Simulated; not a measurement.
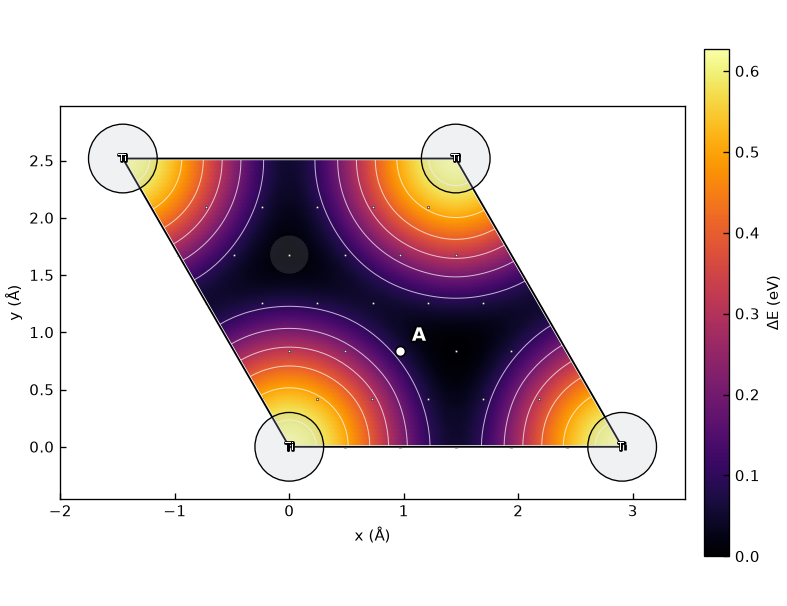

Si on a Ti(111) slab cut from the Fm-3m phase, its upper half relaxed before the scan (3 atoms of substrate and one adsorbate in a 1 × 1 cell). 
- Si is moved over the surface cell; relaxed at each place: the height of the adsorbate's atoms; substrate rigid; the origin of the map has the adsorbate above Ti3.
- Places are given modulo a cell vector. The map is drawn in real space over the plane of the surface.
- Grid: 6 × 6 points; 10 points were computed and 26 follow by symmetry.
- All energies are given in eV relative to the lowest grid point.
- With one adsorbate in each 1 × 1 cell, its nearest image is 2.9 Å away, so neighbouring adsorbates interact.
- These are results of DFT PBE, scalar-relativistic, plane waves, PAW, not measurements. Settings: cutoff 420 eV, k-mesh 9×9×1, gaussian smearing 0.1 eV, no spin polarisation.

Drawn: a smooth colour map with a few white contour lines, dots at the grid points, labelled circles for the atoms of the top layer and small ones for the second layer, the outline of one cell of the plane, the point A. Between grid points the surface is interpolated.

Question: Is A at rest? If not, where is it pushed?

Answer: A, at (3/6, 2/6) of the cell vectors, is not a stationary point. The computed force is 0.37 eV/Å in the plane, pointing up and right in the picture (components 0.29 and 0.23 eV/Å).

PAW datasets: the set soft_1.

The run behind this (4 atoms in its input) needed 2.5 min (wall time) on one thread of Intel Xeon 6975P-C (Granite Rapids). Launch command: `dft run input.yaml --threads 1 --pin off --max-ram 3072MiB --backend cpu --events-out ev --progress --plain --runs-dir out`. The host was shared, so the time is rough. The program was a development build.
